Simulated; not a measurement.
Ca2NiN2: single-point calculation

System: Ca2NiN2 (I4/mmm, 5 atoms in the cell).
Method: DFT LDA, scalar-relativistic, plane waves, PAW, spin-polarised.

The structure derives from an entry of the Crystallography Open Database. Figures and captions count atoms from 1; the log counts them from 0 in places.

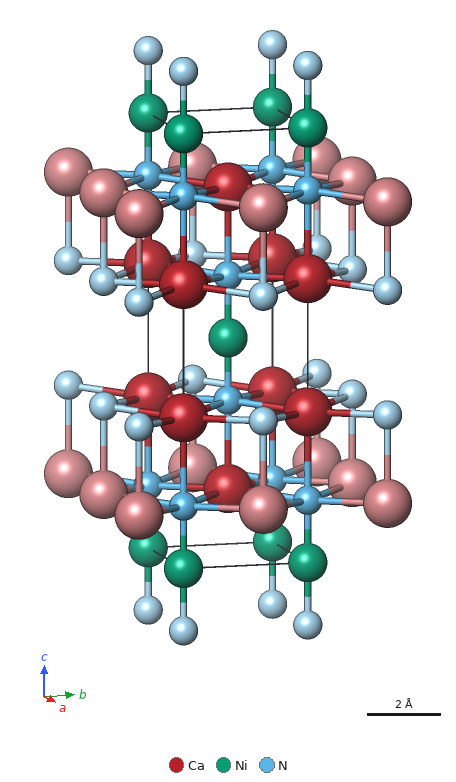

Figure 1. The input geometry (ball-and-stick view of the cell 2 times as large as that of the calculation, set on its symmetry axes, seen slightly off an axis; neighbours outside the cell are drawn fainter). Near neighbours in the crystal (not all of them lie inside the picture): Ca has 5 N at 2.48 to 2.53 Å; Ni has 2 N at 1.75 Å; N has 5 Ca at 2.48 to 2.53 Å and 1 Ni at 1.75 Å.

### Results in brief

```csv
quantity,value
outcome,converged
space group (tolerance 0.01 Å),I4/mmm (139)
electrons treated,48
free energy,−10070.0253 eV
Fermi energy,8.571 eV
gap on the k-point mesh,none (metallic)
net moment of the cell,1.62 μB
integrated absolute moment,1.76 μB
pressure,−7.65 GPa
largest force (length of the vector),0.140 eV/Å
hardware,"2 threads of Intel Xeon (Granite Rapids), 96 GiB of memory available, shared host"
wall time,30 s (CPU time 56 s)
peak memory,0.67 GiB
```

### Notes

The cell is under a tension of 7.6 GPa at this level, so it is not at its equilibrium volume.

### Input file
```yaml
crystal:
  lattice:
    - [-1.78603, 1.78603, 6.097265]
    - [1.78603, -1.78603, 6.097265]
    - [1.78603, 1.78603, -6.097265]
  atoms:
    - { symbol: Ca, position: [0.34681, 0.34681, 0.0], spin: 0.03 }
    - { symbol: Ca, position: [0.65319, 0.65319, 0.0], spin: 0.03 }
    - { symbol: Ni, position: [0.0, 0.0, 0.0], spin: 0.98 }
    - { symbol: "N", position: [0.14331, 0.14331, 0.0], spin: 0.26 }
    - { symbol: "N", position: [0.85669, 0.85669, 0.0], spin: 0.26 }
magnetization:
  spin_polarized: true
basis:
  ecutwfc: 420
  fft_grid_basis: typed
kpoints:
  mp_grid: { grid: [10, 10, 10] }
hamiltonian:
  xc: lda
scf:
  occupations: { method: gaussian, width: 0.05 }
output:
  forces: true
  stress: true
  eigenvalues: true
  bader: true
  write_density: true
  volumetric_format: npy
  populations: true
```

Command:
```bash
dft run input.yaml --threads 2 --pin off --max-ram 4096MiB --backend cpu --events-out ev --progress --plain --runs-dir out
```

### What the program printed
```
Engine: dft, x86_64-unknown-linux-gnu
Pseudopotentials: kind: paw
Pseudopotential: Ca, paw, valence charge 10, recommended cutoff 420 eV (normal), Ca.paw
Pseudopotential: Ni, paw, valence charge 18, recommended cutoff 420 eV (normal), Ni.paw
Pseudopotential: N, paw, valence charge 5, recommended cutoff 420 eV (normal), N.paw
Functional definition: SPW92
  exchange = slater_x
  correlation = pw_c
Crystal: 5 atoms, lattice volume = 77.799 Å³
Basis set: ecut = 420 eV, 1501 PW (Γ)
Bands: 30, of which v1, the nominal top of the filled ones, is band 24 counted from 1 (23 counted from 0)
Symmetry: 16 space group operations
Space group: I4/mmm (ITA 139), of the structure as read, at distance tolerance 4.3e-5 Å
Magnetic group: BNS 139.531 (UNI 1191), of the structure as read, at distance tolerance 4.3e-5 Å
k-points: 102 of 1000
Non-local potential: Ca, projectors of the file, l = 0: 3, l = 1: 2, l = 2: 2
Non-local potential: Ni, projectors of the file, l = 0: 3, l = 1: 2, l = 2: 3, l = 3: 1
Non-local potential: N, projectors of the file, l = 0: 2, l = 1: 2, l = 2: 1
PAW form: soft (Blöchl's): semilocal exchange-correlation on the pseudo side does not see the compensation charge
PAW frozen core: Ca, regenerated for the run's functional, and the local potential with it (the file was generated under x = pbe(κ = 0.804, μ = 0.2195149727645171), c = pbe(β = 0.06672455060314922))
PAW frozen core: Ni, regenerated for the run's functional, and the local potential with it (the file was generated under x = pbe(κ = 0.804, μ = 0.2195149727645171), c = pbe(β = 0.06672455060314922))
PAW frozen core: N, regenerated for the run's functional, and the local potential with it (the file was generated under x = pbe(κ = 0.804, μ = 0.2195149727645171), c = pbe(β = 0.06672455060314922))
PAW one-centre angular grid: Ca, 110 points (default); XC on 64 Gauss nodes
PAW one-centre angular grid: Ni, 590 points (default); XC on 64 Gauss nodes
PAW one-centre angular grid: N, 110 points (default); XC on 64 Gauss nodes
Initial density: superposition of atomic densities (chi_scale 0.1, normalization cell, long waves kept (reshape's long-wave potential 0.05 eV rms))
Starting moments: Σ|m| = 1.56 μB on 5 of 5 sites
Initial wavefunctions: pseudopotential atomic-orbital guess
Functional: x = slater, c = lda
SCF iter   1: F=—  HF=-10069.213927 eV  |F-HF|=—  |Δ(HF+E_count)|=         —  Δρ=8.51e-2 (↑8.51e-2 ↓5.87e-2)  dr2=1.59e1  dr2_m=2.66e-1  M=0.672 μB ∫|m|=0.809 μB  β_m=0.30  ethr=3.10e-3  ⟨swp⟩=8.9  Hψ=31919  notcnv=0
Mixer restart at iter 1: flushing history
preconditioner: auto → Kerker (q_TF=auto, 2.517 Å⁻¹)  [metal: Δε(μ)=0.007 eV  Ē_g=12.871 eV  σ=0.050 eV  W_gap=0.08  n_scr=24 (ndim 8)  ℏωp=25.3 eV  f_vac=0.000  D(μ)=5.33/eV (n_scr^D=54)]
spin=Collinear: Kerker preconditioning applied to the charge; magnetization (m = ρ↑ − ρ↓) channel mixes plain (no charge-response kernel on spin).
SCF iter   2: F=—  HF=-10066.647148 eV  |F-HF|=—  |Δ(HF+E_count)|=    2.57e0  Δρ=4.49e-2 (↑2.44e-2 ↓4.49e-2)  dr2=2.10e0  dr2_m=3.11e-1  M=0.638 μB ∫|m|=0.698 μB  β_m=0.31  ethr=3.10e-3  ⟨swp⟩=4.1  Hψ=14811  notcnv=0  defer=282
SCF iter   3: F=—  HF=-10067.706962 eV  |F-HF|=—  |Δ(HF+E_count)|=    1.06e0  Δρ=2.32e-2 (↑1.55e-2 ↓2.32e-2)  dr2=1.08e0  dr2_m=6.69e-2  M=0.824 μB ∫|m|=0.890 μB  β_m=0.43  ethr=3.10e-3  ⟨swp⟩=2.3  Hψ=10397  notcnv=0  defer=285
SCF iter   4: F=—  HF=-10069.632233 eV  |F-HF|=—  |Δ(HF+E_count)|=    1.93e0  Δρ=1.42e-2 (↑1.42e-2 ↓9.58e-3)  dr2=4.40e-1  dr2_m=3.93e-2  M=1.144 μB ∫|m|=1.215 μB  β_m=0.72  ethr=2.26e-3  ⟨swp⟩=3.1  Hψ=9552  notcnv=0  defer=285
SCF iter   5: F=—  HF=-10070.040562 eV  |F-HF|=—  |Δ(HF+E_count)|=   4.08e-1  Δρ=7.62e-3 (↑7.62e-3 ↓7.25e-3)  dr2=6.74e-2  dr2_m=3.26e-2  M=1.527 μB ∫|m|=1.635 μB  β_m=0.86  ethr=9.17e-4  ⟨swp⟩=3.0  Hψ=9686  notcnv=0  defer=282
SCF iter   6: F=—  HF=-10070.027060 eV  |F-HF|=—  |Δ(HF+E_count)|=   1.35e-2  Δρ=3.74e-3 (↑3.74e-3 ↓2.56e-3)  dr2=2.02e-2  dr2_m=5.65e-4  M=1.637 μB ∫|m|=1.783 μB  β_m=0.89  ethr=1.40e-4  ⟨swp⟩=2.8  Hψ=10059  notcnv=0  defer=289
SCF iter   7: F=—  HF=-10070.025210 eV  |F-HF|=—  |Δ(HF+E_count)|=   1.85e-3  Δρ=8.48e-4 (↑8.17e-4 ↓8.48e-4)  dr2=2.41e-3  dr2_m=8.08e-6  M=1.626 μB ∫|m|=1.772 μB  β_m=0.94  ethr=4.21e-5  ⟨swp⟩=2.0  Hψ=8923  notcnv=0  defer=289
SCF iter   8: F=—  HF=-10070.025302 eV  |F-HF|=—  |Δ(HF+E_count)|=   9.17e-5  Δρ=6.33e-4 (↑2.71e-4 ↓6.33e-4)  dr2=2.01e-4  dr2_m=1.22e-4  M=1.619 μB ∫|m|=1.766 μB  β_m=0.97  ethr=5.02e-6  ⟨swp⟩=2.1  Hψ=8518  notcnv=0  defer=285
SCF iter   9: F=—  HF=-10070.025266 eV  |F-HF|=—  |Δ(HF+E_count)|=   3.59e-5  Δρ=1.14e-4 (↑1.14e-4 ↓9.96e-5)  dr2=7.09e-6  dr2_m=7.09e-6  M=1.617 μB ∫|m|=1.763 μB  β_m=0.99  ethr=4.18e-7  ⟨swp⟩=2.0  Hψ=8248  notcnv=0  defer=285
SCF iter  10: F=—  HF=-10070.025268 eV  |F-HF|=—  |Δ(HF+E_count)|=   1.97e-6  Δρ=1.16e-4 (↑3.41e-5 ↓1.16e-4)  dr2=1.49e-5  dr2_m=1.53e-6  M=1.617 μB ∫|m|=1.763 μB  β_m=0.97  ethr=1.48e-8  ⟨swp⟩=2.0  Hψ=10991  notcnv=0  defer=285
SCF iter  11: F=—  HF=-10070.025266 eV  |F-HF|=—  |Δ(HF+E_count)|=   1.47e-6  Δρ=4.41e-5 (↑1.75e-5 ↓4.41e-5)  dr2=3.23e-6  dr2_m=1.55e-7  M=1.617 μB ∫|m|=1.763 μB  β_m=0.98  ethr=1.48e-8  ⟨swp⟩=2.0  Hψ=7863  notcnv=0  defer=285
SCF iter  12: F=—  HF=-10070.025266 eV  |F-HF|=—  |Δ(HF+E_count)|=   3.74e-7  Δρ=1.06e-5 (↑3.96e-6 ↓1.06e-5)  dr2=1.17e-7  dr2_m=1.11e-8  M=1.617 μB ∫|m|=1.763 μB  β_m=0.98  ethr=6.72e-9  ⟨swp⟩=2.0  Hψ=8010  notcnv=0  defer=285
SCF iter  13: F=—  HF=-10070.025266 eV  |F-HF|=—  |Δ(HF+E_count)|=   7.33e-9  Δρ=2.15e-6 (↑1.29e-6 ↓2.15e-6)  dr2=7.05e-9  dr2_m=7.97e-10  M=1.617 μB ∫|m|=1.763 μB  β_m=0.99  ethr=2.43e-10  ⟨swp⟩=2.0  Hψ=8245  notcnv=0  defer=285
SCF iter  14: F=-10070.025266 eV  HF=-10070.025266 eV  |F-HF|=6.40e-10  |Δ(HF+E_count)|=  1.11e-10  Δρ=6.97e-7 (↑4.79e-7 ↓6.97e-7)  dr2=1.08e-9  dr2_m=6.40e-11  M=1.617 μB ∫|m|=1.763 μB  ethr=1.47e-11  ⟨swp⟩=9.3  Hψ=24783  notcnv=0
SCF 1 converged in 14 iterations: F = -10070.025266 eV  dr2 = 1.08e-9
  greatest PAW one-centre occupation: 1.002 electrons in one spin orbital (limit 2), on the Ni atom at site 2 (counted from 0), in its partial waves of l = 1
```

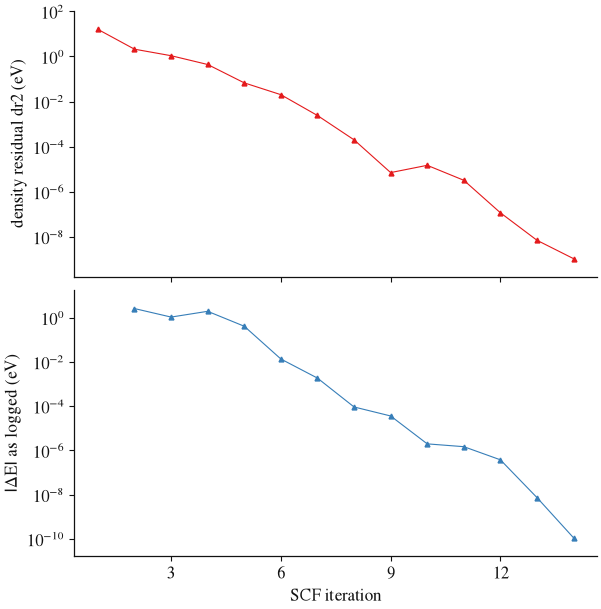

Figure 2. Convergence of the self-consistent field: density residual dr2 and size of the energy change against the SCF iteration. The residual comes down, with one marked jump up, by a factor of about 2, at step 10.

```
SCF converged after 14 iterations
Magnetization: 1.6166 μB (24.8083 up, 23.1917 down)
Absolute magnetization: 1.7631 μB (∫|ρ↑−ρ↓|, with the PAW one-centre terms)
Spin contamination: 0.0095 ħ² per cell (⟨S²⟩ above its minimum at these occupations)
Per-site moments (μB) at R_I (Å): [(0.02493180328105949, 1.0236545776875003), (0.024931803281059702, 1.0236545776874995), (0.8185884896650893, 0.72088421389875), (0.21482803979605375, 0.72088421389875), (0.214828039796054, 0.7208842138987502)]
Free energy (F): -10070.025266 eV
Harris-Foulkes:  -10070.025266 eV  (|F-HF|=6.40e-10)
Internal energy: -10070.020933 eV  (E = F + TS)
E sigma→0 (E₀):  -10070.023099 eV
Entropy (-TS):   -0.004333 eV (-0.867 meV/atom)
Fermi energy:    8.571079 eV
--- Per-component energies (eV) ---
  E_band       = -671.785348
  E_kinetic    = 1092.661541
  E_local      = -6699.436183  (includes V_loc(G=0)·N_el)
  E_nonlocal   = 861.068871
  E_hartree    = 2680.517693
  E_xc         = -473.528570
  E_vxc        = -600.948737  (∫ρ·V_xc dr)
  E_paw        = -3425.213720  (= ΣΔE_a)
  E_vpaw       = -686.167953  (= ΣTr[D̂ρ^β])
  E_aug_tail   = 0.000628  (compensation charges beyond the density's cutoff)
  E_ewald      = -4107.251733
  E_core_change = 1.160540  (= ΣΔE_core)
  E_smearing   = -0.004333  (= −TS)
  E_closure    = 0.000000  (closes the sum)
  Σ components = -10070.025266   (vs F -10070.025266, Δ=0.00e0)
--- Forces (eV/Å), atoms counted from 1 ---
  atom   1  Ca    -0.00000000    -0.00000000     0.04937549
  atom   2  Ca    -0.00000000    -0.00000000    -0.04937549
  atom   3  Ni     0.00000000     0.00000000     0.00000000
  atom   4  N      0.00000000     0.00000000    -0.13980670
  atom   5  N      0.00000000     0.00000000     0.13980670
  max |Σ_I F_I| component: 2.82e-18 eV/Å
--- Stress (GPa, compression-positive) ---
       -6.748741       0.000000       0.000000
        0.000000      -6.748741       0.000000
        0.000000      -0.000000      -9.446093
  P = ⅓ Tr σ = -7.6479 GPa (-76.479 kbar)
--- Band table (eV; the first three rows and the last of 204) ---
  k-point 0 ↑: bands = ["-94.6763", "-56.3323", "-55.0285", "-55.0285", "-30.4975", "-30.4379", "-12.0179", "-11.7213", "-11.7213", "-11.7172", "-11.6174", "-11.6174", "-5.0128", "-4.1147", "3.7497", "4.9651", "4.9651", "5.5541", "6.5412", "6.8507", "6.9736", "7.4152", "7.4152", "8.7087", "8.7087", "10.8053", "11.0299", "12.1679", "13.3800", "13.6723"]
  k-point 1 ↑: bands = ["-94.6763", "-56.3323", "-55.0286", "-55.0286", "-30.4912", "-30.4368", "-12.0115", "-11.8003", "-11.7439", "-11.6631", "-11.6588", "-11.6339", "-4.9023", "-4.0273", "3.7661", "4.8348", "4.9094", "5.6540", "6.5154", "6.8156", "6.9404", "6.9759", "7.3229", "8.4288", "8.4782", "11.0485", "11.3745", "12.5444", "13.4762", "13.5723"]
  k-point 2 ↑: bands = ["-94.6763", "-56.3322", "-55.0288", "-55.0288", "-30.4747", "-30.4340", "-12.0014", "-11.8680", "-11.8028", "-11.7401", "-11.6770", "-11.6475", "-4.6849", "-3.8666", "3.8422", "4.5591", "4.7833", "5.7352", "6.4331", "6.5336", "6.7648", "6.8456", "7.1891", "8.0850", "8.1510", "11.0319", "12.4782", "13.1198", "13.1601", "13.7382"]
  k-point 101 ↓: bands = ["-93.6184", "-55.0391", "-54.1491", "-54.1491", "-30.4653", "-30.4171", "-11.9238", "-11.7803", "-11.6895", "-11.6895", "-11.5759", "-11.5759", "-4.4046", "-3.9428", "4.6397", "5.5355", "5.8438", "5.8438", "6.2924", "7.0717", "7.6015", "7.7715", "7.7715", "9.7970", "9.7970", "10.9781", "12.3326", "12.6798", "12.6798", "13.2623"]
--- Löwdin populations: 5 sites ---
  site symbol       q [e]    m [muB]
     0     Ca      8.4520    -0.0000
     1     Ca      8.4520    -0.0000
     2     Ni     17.5897     0.7880
     3      N      6.3388     0.3940
     4      N      6.3388     0.3940
  spilling = 0.017268 (of n_electrons = 48.000000)
--- Bader charges: 5 sites ---
  site symbol  charge [e]  shift [e]    m [muB]
     0     Ca      1.3895     0.0001     0.0418
     1     Ca      1.3895     0.0001     0.0418
     2     Ni      0.2077     0.0100     0.8204
     3      N     -1.4934     0.0050     0.3563
     4      N     -1.4934     0.0050     0.3563
  estimated error of the sums over rays = 3.2e-4 e
```

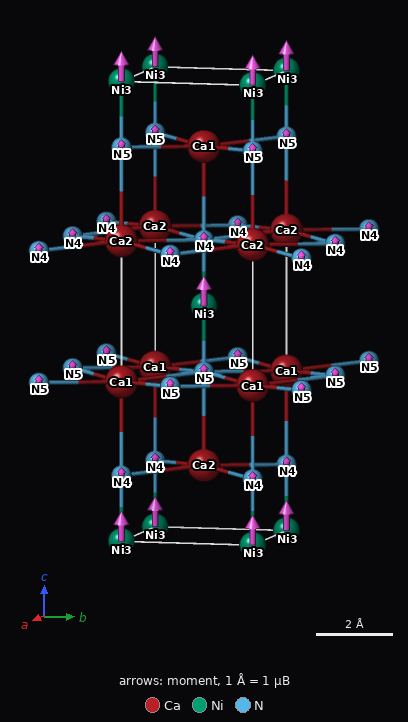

Figure 3. Magnetic moments of the sites as pink arrows (ball-and-stick view of the cell 2 times as large as that of the calculation, set on its symmetry axes, seen slightly off an axis; bonded neighbours outside the cell are drawn too; atoms are numbered from 1 in the order of the input); small moments hardly show. The run is collinear, so the axis drawn is arbitrary. Site moments: Ni3 (0.82 μB); N4, N5 (0.21 μB). They are counted near the atoms and needn't add up to the moment of the cell.

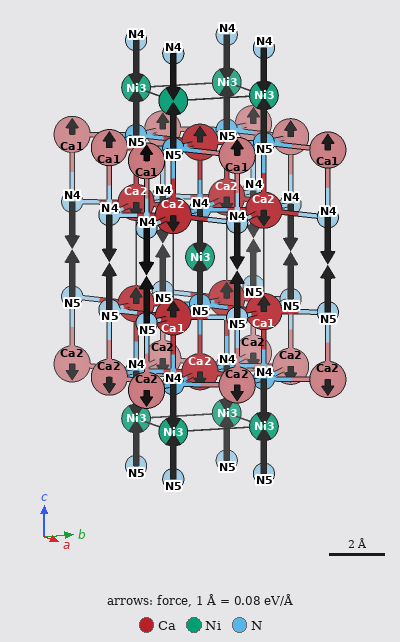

Figure 4. Forces on the atoms as black arrows (ball-and-stick view of the cell 2 times as large as that of the calculation, set on its symmetry axes, seen slightly off an axis; neighbours outside the cell are drawn fainter; atoms are numbered from 1 in the order of the input). The largest act on N4, N5 (0.14 eV/Å); Ca1, Ca2 (0.05 eV/Å). The geometry is not a stationary point of this energy.

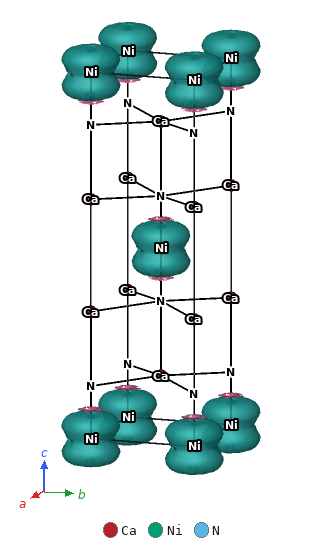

Figure 5. Isosurfaces of the magnetisation density (up minus down) at +0.008 (teal) and −0.008 e/Å³ (pink), seen slightly off an axis. Sticks mark near contacts. The outline is the cell set on symmetry axes. The cell of the calculation (5 atoms) carries 1.6 μB net. Core electrons are frozen (PAW), so the fields are smoothed inside the atomic spheres.

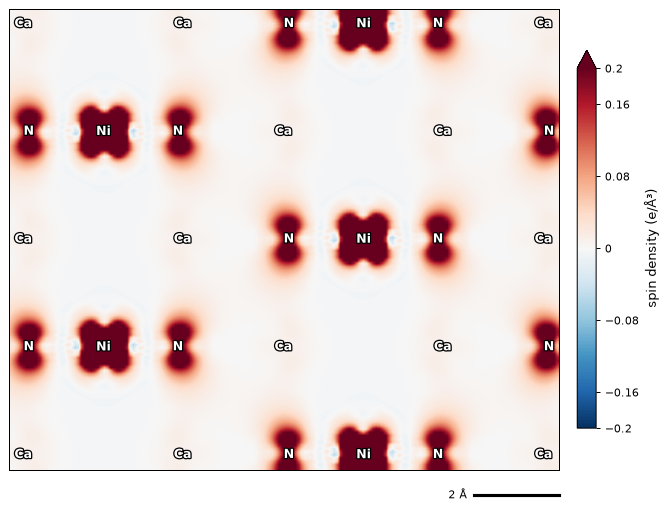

Figure 6. Magnetisation density (up minus down) on the (11̄0) plane of the conventional cell. The plane passes through Ca, Ni and N nuclei. The cell of the calculation (5 atoms) carries 1.6 μB net.
